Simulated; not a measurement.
Input structure:

```yaml
crystal:
  lattice:
    - [4.40312, 0.00000, 0.00000]
    - [0.00000, 4.40312, 0.00000]
    - [0.00000, 0.00000, 4.40312]
  atoms:
    - { symbol: Al, position: [0.25000, 0.25000, 0.25000] }
    - { symbol: N, position: [0.00000, 0.00000, 0.00000] }
    - { symbol: Al, position: [0.25000, 0.75000, 0.75000] }
    - { symbol: N, position: [0.00000, 0.50000, 0.50000] }
    - { symbol: Al, position: [0.75000, 0.25000, 0.75000] }
    - { symbol: N, position: [0.50000, 0.00000, 0.50000] }
    - { symbol: Al, position: [0.75000, 0.75000, 0.25000] }
    - { symbol: N, position: [0.50000, 0.50000, 0.00000] }
```

**Work out the structure from the coordinates.**

The structure is one of AlN. It takes space group F-43m (No. 216) on a face-centred cubic lattice. This arrangement goes by the name zinc blende (sphalerite type). The cell has 8 atoms, namely 4 Al, 4 N. The polyhedra are AlN4 tetrahedra; they share corners. The neighbours of Al are four N in a tetrahedral arrangement at 1.91 Å. About every N there are four Al in a tetrahedral arrangement at 1.91 Å. The bonds build a three-dimensional framework.

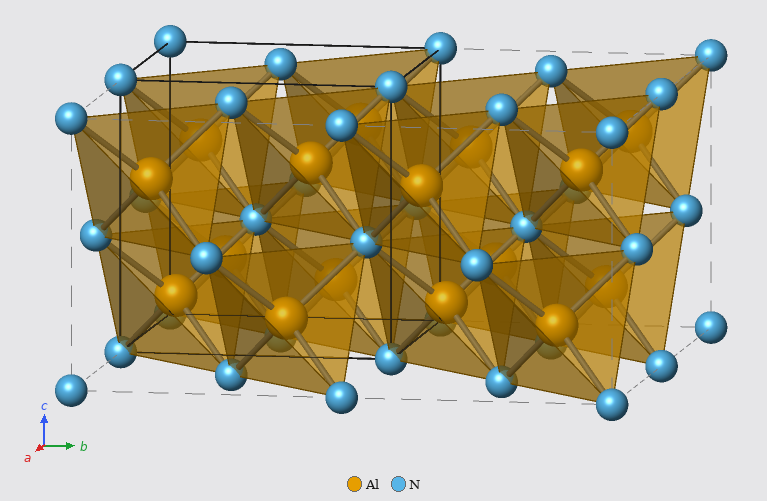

A polyhedral rendering, viewed slightly off an axis. The drawing covers 2×2×1 cells, and the solid lines enclose one conventional unit cell. Colours: aluminium orange, nitrogen blue.

The starting point was a structure as deposited in the Crystallography Open Database, with elements exchanged, so it need not be a known form of the compound. Earlier steps of the study may have refined or changed the cell and positions. The program was used for an electronic-structure calculation on it.

The run behind this (2 atoms in its input, 2 SCF iterations) took 1.1 s on one thread of AMD EPYC 9R45 (Zen 5), with a peak memory of 0.31 GiB. Launch command: `dft run input.yaml --threads 1 --pin off --max-ram 2560MiB --backend cpu --events-out ev --progress --plain --runs-dir out`. The host was shared, and the program was a development build.
